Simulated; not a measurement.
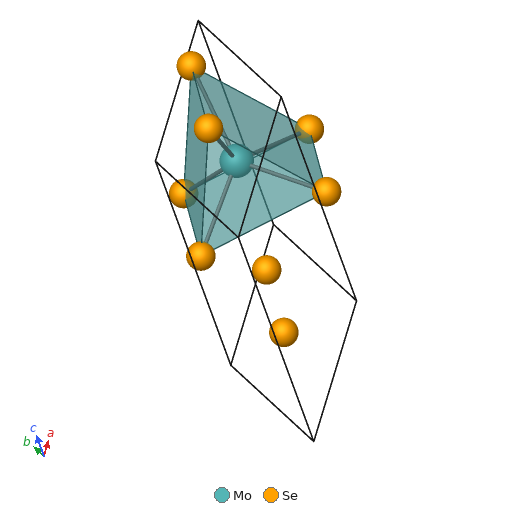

System: vacancy (removed Mo) in MoSe₂. The picture shows the cell.

Structure:
```xyz
3
Lattice="1.6605 0.9587 7.4958 -1.6605 0.9587 7.4958 0.0000 -1.9174 7.4958" Properties=species:S:1:pos:R:3 pbc="T T T"
Mo    0.0000    0.0000   14.9946
Se    0.0000    0.0000    9.1659
Se    0.0000    0.0000    5.8287
```

Computed with an electronic-structure code: charge states of a point defect in a periodic supercell, each relaxed, energies over the elements' standard states with the Fermi level at the host's valence band top, point-charge and potential alignment terms added, no band filling term, levels over that top; plane waves with PAW datasets; energies extrapolated to zero smearing. Level: PBE, allowed.

host atoms in supercell 39; wave cutoff 420 eV; k mesh 2×2×2; occupations Gaussian; smearing width 0.01 eV; k shift (0.5, 0.5, 0.5) (mesh steps); start displacement 0 Å; defect kind vacancy; removed element Mo; added element none; defect place (0.6668, 0.6668, 0.6668) (fraction of the host cell vector); host gap 1.423 eV; static dielectric xx yy zz (15.01, 15.01, 4.16).

What does the calculation give for the formation energy of each charge state against the Fermi level?

The stable charge changes at 0.24 eV (+1/0), 0.63 eV (0/−1) and 1.12 eV (−1/−2) above the valence band top. Of the charges run, the lowest is +1 at the valence band top, −1 at mid-gap and −2 at the conduction band bottom, 1.42 eV higher. With the Fermi level at mid-gap the formation energy is 5.8 eV against the elements' standard states.

| charge | formation energy with the Fermi level at the valence band top (eV) |
| --- | --- |
| +1 | 5.64 |
| 0 | 5.88 |
| −1 | 6.51 |
| −2 | 7.63 |
| −3 | 9.24 |

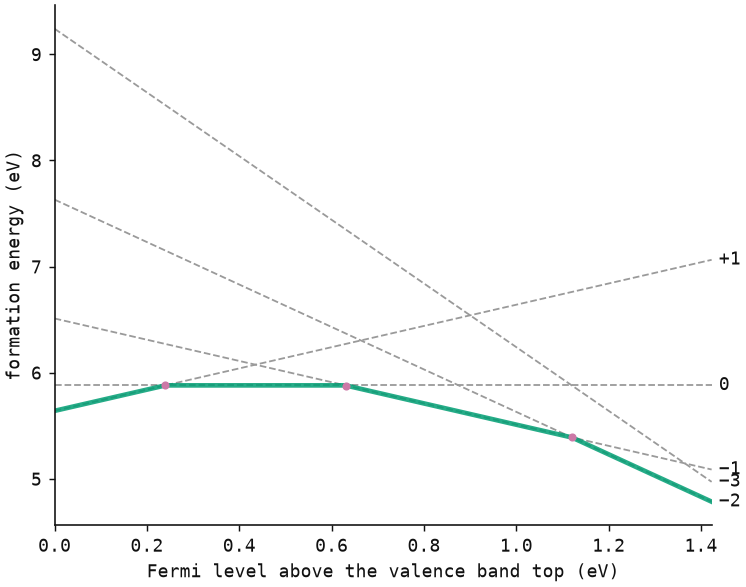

The thick line follows the lowest charge state; the axis spans the host's computed gap.

Caveats: a crossing between the sampled k points may be missed; charged cell in a neutralising background; coarse k mesh; fractional moment from partly filled bands; narrow smearing for a metal; small supercell; symmetry that the supercell leaves at the site kept.

Wall time of the runs: PBE single point (39 atoms), 51 s on 4 threads of Intel Xeon at 2.5 GHz (Skylake/Cascade Lake); PBE relaxation (5 runs, 38 atoms), 2.8 to 6.9 min each on 4 threads of Intel Xeon 6975P-C (Granite Rapids). Launch command: `dft run input.yaml --threads 4 --pin off --max-ram 10240MiB --backend cpu --events-out ev --progress --plain --runs-dir out`. Each time covers all that its run computed. The machines were shared, so the times are rough. The program was a development build.
